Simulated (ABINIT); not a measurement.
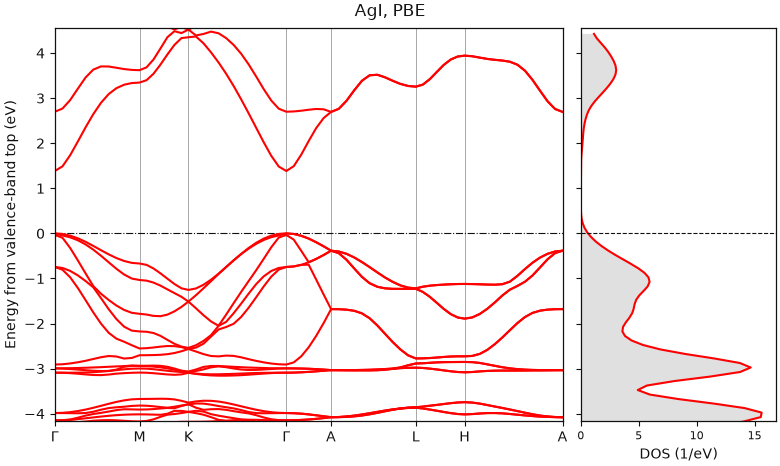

Band structure and density of states. Energies are counted from the top of the valence band. The path runs straight from each named point to the next. The DOS curve is built from the levels of the k mesh with Gaussians 0.55 eV wide, which also blur the band edges; ripples of that width can come from the mesh.

The material is wurtzite AgI, space group P6_3mc, 4 atoms in the cell; a = 4.590 Å, c = 7.520 Å (hexagonal axes).

Level of theory: PBE, JTH PAW PBE v2.0, no spin polarisation, no spin-orbit coupling, 7×7×4 k mesh, 463 eV cutoff, Fermi-Dirac smearing of 0.05 eV; code ABINIT.

> Read off the fundamental gap and say whether it is direct.

The bands leave a gap. The gap along this path is 1.38 eV and direct: both edges lie at Γ.

> Where is the tallest peak of the filled states in the window?

Within the window shown, the tallest peak of the filled states lies 3.0 eV under the valence-band top, at about 15 states per eV and cell.

> What are the direct gaps at H, A and L?

The direct gaps are 5.06 eV at H, 3.08 eV at A and 4.47 eV at L.

Spin-orbit coupling is left out, which matters for I. LDA, GGA and most meta-GGA functionals understate gaps.

The PBE band structure behind this (4 atoms in its input) took 44 s on 4 MPI ranks of Arm Neoverse V1. The command was `mpirun --bind-to none -np 4 abinit run.abi > log 2>&1`. The host was shared with other jobs.
